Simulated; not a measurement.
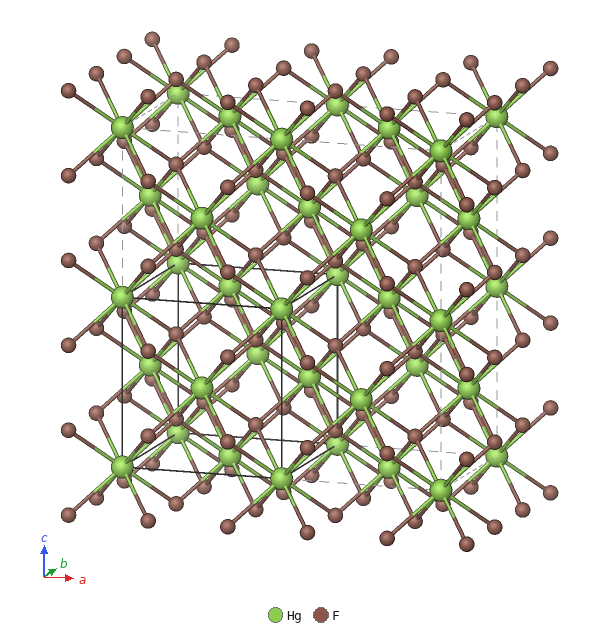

The crystal in a ball-and-stick representation, seen slightly off an axis. Shown are 2×1×2 repeats of the conventional unit cell, one of them outlined in solid lines. A few atoms beyond the faces are included.

Give a description of the structure.

The stoichiometry is HgF₂. Space group Fmmm (No. 69), lattice face-centred orthorhombic. In the cell are 4 Hg, 8 F, which makes 4 formula units. The numbers of neighbours within bonding distance are Hg 8 and F 4.

The model was built from a structure as deposited in the Crystallography Open Database. The cell was then strained or its atoms displaced on purpose. It went into a calculation with the program.

Timing: the r2SCAN single point behind this (3 atoms in its input) needed 11 s of wall time on one thread (processor not recorded). The program was a development build.
